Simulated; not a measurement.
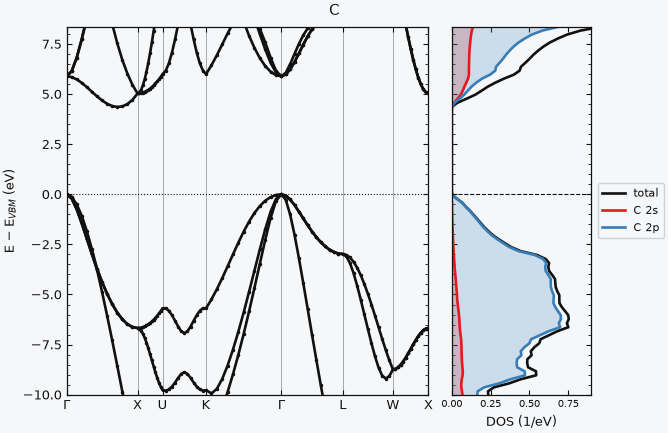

Band structure and density of states of C, space group Fd-3m (No. 227), 2 atoms in the cell. DFT, r2SCAN, all-electron LAPW, scalar-relativistic, no spin polarisation, 14×14×14 k mesh. Energies are counted from the top of the valence band. The path runs straight from each named point to the next. The partial curves are projected on atomic shells.

The material is gapped. The gap along this path is 4.36 eV and indirect, from the valence-band top at Γ to the conduction-band bottom between Γ and X; the smallest direct gap is 5.89 eV, at Γ. Three bands meet at the valence-band top at Γ: it is triply degenerate (spin aside). The direct gaps are 5.89 eV at Γ, 11.70 eV at X and 11.69 eV at K. By projected weight, the top eV of the valence band is C 2p almost alone; the bottom eV of the conduction band is C 2p (60 %) and C 2s (40 %).

Cost: the run behind this (2 atoms in its input) took 8.7 s of wall time on one thread (processor not recorded). Launch command: `dft run input.yaml --threads 1 --pin off --max-ram 2048MiB --backend cpu --events-out ev --progress --plain --runs-dir out`. The program was a development build.
